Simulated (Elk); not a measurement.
Single-point calculation, with input and output: GdGa$_{2}$ (part 2 of 2)

GdGa$_{2}$ (P6/mmm, 3 atoms in the cell); DFT, PBE, all-electron APW+lo, Dirac cores, scalar-relativistic bands, spin-polarised (Elk 11.2.3 (patched build)); R·Gmax 7.5, 6×6×5 k-mesh, collinear spins. The structure derives from an entry of the Crystallography Open Database. It belongs to a series of runs on one base structure; here: magnetic structure factors without spin-orbit coupling, Elk.

Geometry of the input (Å; fractional positions):
```
4.2230  0.0000  0.0000
-2.1115  3.6572  0.0000
0.0000  0.0000  4.1370
Gd 0.0000  0.0000  0.0000
Ga 0.3333  0.6667  0.5000
Ga 0.6667  0.3333  0.5000
```

## INFO.OUT, continued
```
Charges :
 core                        :    82.00000000
 valence                     :    44.00000000
 interstitial                :    6.372120561
 muffin-tins (core leakage)
  species : 1 (Gd)
   atom 1                    :    61.32965722     (  0.8513740677E-04)
  species : 2 (Ga)
   atom 1                    :    29.14911111     (  0.3231041542E-02)
   atom 2                    :    29.14911111     (  0.3231041542E-02)
 total in muffin-tins        :    119.6278794
 total calculated charge     :    125.9933581
 total charge                :    126.0000000
 error                       :   0.6641873827E-02

Moments :
 interstitial                :   0.2736866464
 muffin-tins
  species : 1 (Gd)
   atom 1                    :    6.999453269
  species : 2 (Ga)
   atom 1                    :  -0.9997571375E-02
   atom 2                    :  -0.9997571375E-02
 total in muffin-tins        :    6.979458127
 total moment                :    7.253144773

RMS change in Kohn-Sham potential (target) :   0.1645458871E-06 (  0.1000000000E-05)
Absolute change in total energy (target)   :   0.4591584002E-06 (  0.1000000000E-04)

Convergence targets achieved

┌──────────────────┐
│ Loop number : 21 │
└──────────────────┘

Energies :
 Fermi                       :     0.28134549265019
 sum of occupied eigenvalues :     -9171.5972478062
 electron kinetic            :      16266.672252083
 core electron kinetic       :      15785.969776418
 Coulomb                     :     -31033.684850433
 Coulomb potential           :     -24914.013547615
 nuclear-nuclear             :     -1555.9639725816
 electron-nuclear            :     -34071.329146168
 Hartree                     :      4593.6082683169
 Madelung                    :     -18576.678076625
 xc potential                :     -523.58542931134
 xc effective B-field        :    -0.67052207620956
 external B-field            :      0.0000000000000
 exchange                    :     -395.16607878130
 correlation                 :     -6.6782906885978
 electron entropic           :    -0.10717812674876E-03
 total energy                :     -15168.857074998
 (external B-field energy excluded from total)

Charges :
 core                        :    82.00000000
 valence                     :    44.00000000
 interstitial                :    6.372120550
 muffin-tins (core leakage)
  species : 1 (Gd)
   atom 1                    :    61.32965713     (  0.8513741218E-04)
  species : 2 (Ga)
   atom 1                    :    29.14911116     (  0.3231041554E-02)
   atom 2                    :    29.14911116     (  0.3231041554E-02)
 total in muffin-tins        :    119.6278794
 total calculated charge     :    125.9933581
 total charge                :    126.0000000
 error                       :   0.6641873870E-02

Moments :
 interstitial                :   0.2736857849
 muffin-tins
  species : 1 (Gd)
   atom 1                    :    6.999453333
  species : 2 (Ga)
   atom 1                    :  -0.9997514457E-02
   atom 2                    :  -0.9997514457E-02
 total in muffin-tins        :    6.979458304
 total moment                :    7.253144089

┌──────────────────────────────┐
│ Self-consistent loop stopped │
└──────────────────────────────┘

Warning : core states of species 2 leak from the muffin-tin :   0.3231041554E-02

Wrote STATE.OUT
```

## File SYMCRYS.OUT
```
(translation vectors and rotation matrices are in lattice coordinates)

  24 : nsymcrys

Crystal symmetry :    1
 spatial translation :
   0.000000000       0.000000000       0.000000000
 spatial rotation :
   1   0   0
   0   1   0
   0   0   1
 global spin rotation :
   1   0   0
   0   1   0
   0   0   1

Crystal symmetry :    2
 spatial translation :
   0.000000000       0.000000000       0.000000000
 spatial rotation :
  -1   0   0
   0  -1   0
   0   0  -1
 global spin rotation :
   1   0   0
   0   1   0
   0   0   1

Crystal symmetry :    3
 spatial translation :
   0.000000000       0.000000000       0.000000000
 spatial rotation :
  -1   0   0
  -1   1   0
   0   0   1
 global spin rotation :
   1   0   0
   0   1   0
   0   0   1

Crystal symmetry :    4
 spatial translation :
   0.000000000       0.000000000       0.000000000
 spatial rotation :
  -1   0   0
   0  -1   0
   0   0   1
 global spin rotation :
   1   0   0
   0   1   0
   0   0   1

Crystal symmetry :    5
 spatial translation :
   0.000000000       0.000000000       0.000000000
 spatial rotation :
  -1   1   0
  -1   0   0
   0   0  -1
 global spin rotation :
   1   0   0
   0   1   0
   0   0   1

Crystal symmetry :    6
 spatial translation :
   0.000000000       0.000000000       0.000000000
 spatial rotation :
  -1   1   0
  -1   0   0
   0   0   1
 global spin rotation :
   1   0   0
   0   1   0
   0   0   1

Crystal symmetry :    7
 spatial translation :
   0.000000000       0.000000000       0.000000000
 spatial rotation :
  -1   1   0
   0   1   0
   0   0  -1
 global spin rotation :
   1   0   0
   0   1   0
   0   0   1

Crystal symmetry :    8
 spatial translation :
   0.000000000       0.000000000       0.000000000
 spatial rotation :
  -1   1   0
   0   1   0
   0   0   1
 global spin rotation :
   1   0   0
   0   1   0
   0   0   1

Crystal symmetry :    9
 spatial translation :
   0.000000000       0.000000000       0.000000000
 spatial rotation :
   0  -1   0
  -1   0   0
   0   0  -1
 global spin rotation :
   1   0   0
   0   1   0
   0   0   1

Crystal symmetry :   10
 spatial translation :
   0.000000000       0.000000000       0.000000000
 spatial rotation :
   0  -1   0
  -1   0   0
   0   0   1
 global spin rotation :
   1   0   0
   0   1   0
   0   0   1

Crystal symmetry :   11
 spatial translation :
   0.000000000       0.000000000       0.000000000
 spatial rotation :
   0  -1   0
   1  -1   0
   0   0  -1
 global spin rotation :
   1   0   0
   0   1   0
   0   0   1

Crystal symmetry :   12
 spatial translation :
   0.000000000       0.000000000       0.000000000
 spatial rotation :
   0  -1   0
   1  -1   0
   0   0   1
 global spin rotation :
   1   0   0
   0   1   0
   0   0   1

Crystal symmetry :   13
 spatial translation :
   0.000000000       0.000000000       0.000000000
 spatial rotation :
   0   1   0
  -1   1   0
   0   0  -1
 global spin rotation :
   1   0   0
   0   1   0
   0   0   1

Crystal symmetry :   14
 spatial translation :
   0.000000000       0.000000000       0.000000000
 spatial rotation :
   0   1   0
  -1   1   0
   0   0   1
 global spin rotation :
   1   0   0
   0   1   0
   0   0   1

Crystal symmetry :   15
 spatial translation :
   0.000000000       0.000000000       0.000000000
 spatial rotation :
   0   1   0
   1   0   0
   0   0  -1
 global spin rotation :
   1   0   0
   0   1   0
   0   0   1

Crystal symmetry :   16
 spatial translation :
   0.000000000       0.000000000       0.000000000
 spatial rotation :
   0   1   0
   1   0   0
   0   0   1
 global spin rotation :
   1   0   0
   0   1   0
   0   0   1

Crystal symmetry :   17
 spatial translation :
   0.000000000       0.000000000       0.000000000
 spatial rotation :
   1  -1   0
   0  -1   0
   0   0  -1
 global spin rotation :
   1   0   0
   0   1   0
   0   0   1

Crystal symmetry :   18
 spatial translation :
   0.000000000       0.000000000       0.000000000
 spatial rotation :
   1  -1   0
   0  -1   0
   0   0   1
 global spin rotation :
   1   0   0
   0   1   0
   0   0   1

Crystal symmetry :   19
 spatial translation :
   0.000000000       0.000000000       0.000000000
 spatial rotation :
   1  -1   0
   1   0   0
   0   0  -1
 global spin rotation :
   1   0   0
   0   1   0
   0   0   1

Crystal symmetry :   20
 spatial translation :
   0.000000000       0.000000000       0.000000000
 spatial rotation :
   1  -1   0
   1   0   0
   0   0   1
 global spin rotation :
   1   0   0
   0   1   0
   0   0   1

Crystal symmetry :   21
 spatial translation :
   0.000000000       0.000000000       0.000000000
 spatial rotation :
   1   0   0
   0   1   0
   0   0  -1
 global spin rotation :
   1   0   0
   0   1   0
   0   0   1

Crystal symmetry :   22
 spatial translation :
   0.000000000       0.000000000       0.000000000
 spatial rotation :
  -1   0   0
  -1   1   0
   0   0  -1
 global spin rotation :
   1   0   0
   0   1   0
   0   0   1

Crystal symmetry :   23
 spatial translation :
   0.000000000       0.000000000       0.000000000
 spatial rotation :
   1   0   0
   1  -1   0
   0   0  -1
 global spin rotation :
   1   0   0
   0   1   0
   0   0   1

Crystal symmetry :   24
 spatial translation :
   0.000000000       0.000000000       0.000000000
 spatial rotation :
   1   0   0
   1  -1   0
   0   0   1
 global spin rotation :
   1   0   0
   0   1   0
   0   0   1
```

## File EVALCORE.OUT
```
Species :    1 (Gd), atom :    1
 n =  1, l =  0, k =  1 :   -1838.870457
 n =  2, l =  0, k =  1 :   -303.0260741
 n =  2, l =  1, k =  1 :   -287.6873861
 n =  2, l =  1, k =  2 :   -262.1132695
 n =  3, l =  0, k =  1 :   -66.76092978
 n =  3, l =  1, k =  1 :   -60.11943823
 n =  3, l =  1, k =  2 :   -54.87283560
 n =  3, l =  2, k =  2 :   -43.41567828
 n =  3, l =  2, k =  3 :   -42.27269622
 n =  4, l =  0, k =  1 :   -13.02005487
 n =  4, l =  1, k =  1 :   -10.43499282
 n =  4, l =  1, k =  2 :   -9.268018742
 n =  4, l =  2, k =  2 :   -5.012089593
 n =  4, l =  2, k =  3 :   -4.801208081

Species :    2 (Ga), atom :    1
 n =  1, l =  0, k =  1 :   -375.3770556
 n =  2, l =  0, k =  1 :   -45.91463073
 n =  2, l =  1, k =  1 :   -40.59088363
 n =  2, l =  1, k =  2 :   -39.57465976
 n =  3, l =  0, k =  1 :   -4.984797654
 n =  3, l =  1, k =  1 :   -3.264490813
 n =  3, l =  1, k =  2 :   -3.131200333

Species :    2 (Ga), atom :    2
 n =  1, l =  0, k =  1 :   -375.3770556
 n =  2, l =  0, k =  1 :   -45.91463073
 n =  2, l =  1, k =  1 :   -40.59088363
 n =  2, l =  1, k =  2 :   -39.57465976
 n =  3, l =  0, k =  1 :   -4.984797654
 n =  3, l =  1, k =  1 :   -3.264490813
 n =  3, l =  1, k =  2 :   -3.131200333
```

## File LINENGY.OUT
```
Species : 1 (Gd), atom : 1
 APW functions :
  l = 0, energy derivative = 0 :   0.1500000000
  l = 1, energy derivative = 0 :   0.1500000000
  l = 2, energy derivative = 0 :   0.1500000000
  l = 3, energy derivative = 0 :   0.1500000000
  l = 4, energy derivative = 0 :   0.1500000000
  l = 5, energy derivative = 0 :   0.1500000000
  l = 6, energy derivative = 0 :   0.1500000000
  l = 7, energy derivative = 0 :   0.1500000000
  l = 8, energy derivative = 0 :   0.1500000000
  l = 9, energy derivative = 0 :   0.1500000000
 local-orbital functions :
  l.o. = 1, l = 0, energy derivative = 0 :   0.1500000000
  l.o. = 1, l = 0, energy derivative = 1 :   0.1500000000
  l.o. = 2, l = 1, energy derivative = 0 :   0.1500000000
  l.o. = 2, l = 1, energy derivative = 1 :   0.1500000000
  l.o. = 3, l = 2, energy derivative = 0 :   0.1500000000
  l.o. = 3, l = 2, energy derivative = 1 :   0.1500000000
  l.o. = 4, l = 3, energy derivative = 0 :   0.1500000000
  l.o. = 4, l = 3, energy derivative = 1 :   0.1500000000
  l.o. = 5, l = 3, energy derivative = 0 :   0.1500000000
  l.o. = 5, l = 3, energy derivative = 0 :   0.2117452386
  l.o. = 6, l = 0, energy derivative = 0 :   0.1500000000
  l.o. = 6, l = 0, energy derivative = 0 :   -1.308251840
  l.o. = 7, l = 1, energy derivative = 0 :   0.1500000000
  l.o. = 7, l = 1, energy derivative = 0 :  -0.4551533106
  l.o. = 8, l = 3, energy derivative = 0 :   0.1500000000
  l.o. = 8, l = 3, energy derivative = 1 :   0.1500000000
  l.o. = 8, l = 3, energy derivative = 2 :   0.1500000000

Species : 2 (Ga), atom : 1
 APW functions :
  l = 0, energy derivative = 0 :   0.1500000000
  l = 1, energy derivative = 0 :   0.1500000000
  l = 2, energy derivative = 0 :   0.1500000000
  l = 3, energy derivative = 0 :   0.1500000000
  l = 4, energy derivative = 0 :   0.1500000000
  l = 5, energy derivative = 0 :   0.1500000000
  l = 6, energy derivative = 0 :   0.1500000000
  l = 7, energy derivative = 0 :   0.1500000000
  l = 8, energy derivative = 0 :   0.1500000000
  l = 9, energy derivative = 0 :   0.1500000000
 local-orbital functions :
  l.o. = 1, l = 0, energy derivative = 0 :   0.1500000000
  l.o. = 1, l = 0, energy derivative = 1 :   0.1500000000
  l.o. = 2, l = 1, energy derivative = 0 :   0.1500000000
  l.o. = 2, l = 1, energy derivative = 1 :   0.1500000000
  l.o. = 3, l = 2, energy derivative = 0 :   0.1500000000
  l.o. = 3, l = 2, energy derivative = 1 :   0.1500000000
  l.o. = 4, l = 2, energy derivative = 0 :   0.1500000000
  l.o. = 4, l = 2, energy derivative = 0 :  -0.2408592556
  l.o. = 5, l = 2, energy derivative = 0 :   0.1500000000
  l.o. = 5, l = 2, energy derivative = 1 :   0.1500000000
  l.o. = 5, l = 2, energy derivative = 2 :   0.1500000000

Species : 2 (Ga), atom : 2
 APW functions :
  l = 0, energy derivative = 0 :   0.1500000000
  l = 1, energy derivative = 0 :   0.1500000000
  l = 2, energy derivative = 0 :   0.1500000000
  l = 3, energy derivative = 0 :   0.1500000000
  l = 4, energy derivative = 0 :   0.1500000000
  l = 5, energy derivative = 0 :   0.1500000000
  l = 6, energy derivative = 0 :   0.1500000000
  l = 7, energy derivative = 0 :   0.1500000000
  l = 8, energy derivative = 0 :   0.1500000000
  l = 9, energy derivative = 0 :   0.1500000000
 local-orbital functions :
  l.o. = 1, l = 0, energy derivative = 0 :   0.1500000000
  l.o. = 1, l = 0, energy derivative = 1 :   0.1500000000
  l.o. = 2, l = 1, energy derivative = 0 :   0.1500000000
  l.o. = 2, l = 1, energy derivative = 1 :   0.1500000000
  l.o. = 3, l = 2, energy derivative = 0 :   0.1500000000
  l.o. = 3, l = 2, energy derivative = 1 :   0.1500000000
  l.o. = 4, l = 2, energy derivative = 0 :   0.1500000000
  l.o. = 4, l = 2, energy derivative = 0 :  -0.2408592556
  l.o. = 5, l = 2, energy derivative = 0 :   0.1500000000
  l.o. = 5, l = 2, energy derivative = 1 :   0.1500000000
  l.o. = 5, l = 2, energy derivative = 2 :   0.1500000000
```

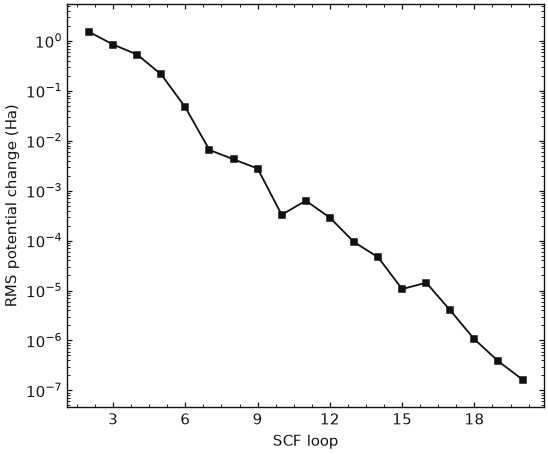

Convergence of the self-consistent field: RMS potential change against the SCF loop. The residual falls almost steadily, with no more than small rises.

## Results in brief

- outcome: converged
- space group (tolerance 0.01 Å): P6/mmm (191)
- total energy: −15168.857075 hartree
- Fermi energy: 0.281345 hartree
- hardware: 2 threads of Arm Neoverse V1, 24 GiB of memory available, shared host
- wall time: 54 s (CPU time 100 s)
- peak memory: 0.13 GiB

The electronic state found may not be the lowest one. Warnings of the run: core states of species 2 leak from the muffin-tin.
